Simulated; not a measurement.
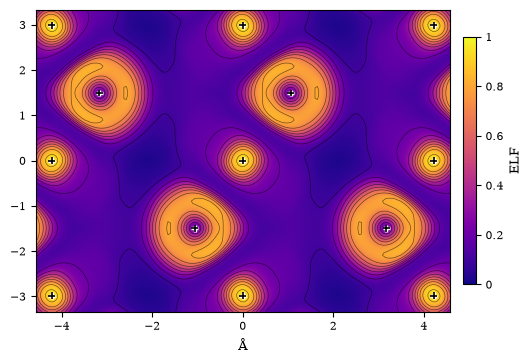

The electron localisation function on a plane through atoms (crosses mark nuclei in the plane).

All numbers below come from DFT PBEsol, scalar-relativistic, plane waves, PAW.

Candidates:
A. TaRu, a = 3.19 Å, b = 3.19 Å, c = 3.19 Å, α = 90.00°, β = 90.00°, γ = 90.00°. Space group Pm-3m; computed pressure about −11 GPa in this cell; computed without spin polarisation.
B. SbAs, a = 5.88 Å, b = 5.88 Å, c = 5.88 Å, α = 90.00°, β = 90.00°, γ = 90.00°. Space group Fm-3m; changed on purpose from its base cell (volume × 1.06, shape and atoms relaxed); computed pressure about −4 GPa in this cell.
C. Cu₂O, a = 4.22 Å, b = 4.22 Å, c = 4.22 Å, α = 90.00°, β = 90.00°, γ = 90.00°. Space group Pn-3m; computed without spin polarisation.

Q: Which candidate gave the map?

A: Candidate C: Cu₂O on the (011) plane of the conventional cell, which holds Cu and O. Cu–O (1.83 Å): the ELF peaks at about 0.85 in the valence shell of O, 0.6 Å from its nucleus, and is about 0.25 at the midpoint; no localised pair shows between them.

Wall-clock times: PBEsol single point (2 runs, 2 to 6 atoms), 7.1 to 8.2 s each; PBEsol fixed-volume relaxation (2 atoms), 24 s. They ran on one thread of Arm Neoverse V1 or virtual AMD Turin (Zen 5). The times give a sense of scale, and aren't a controlled comparison. The hosts were shared with other jobs. The program was a development build.
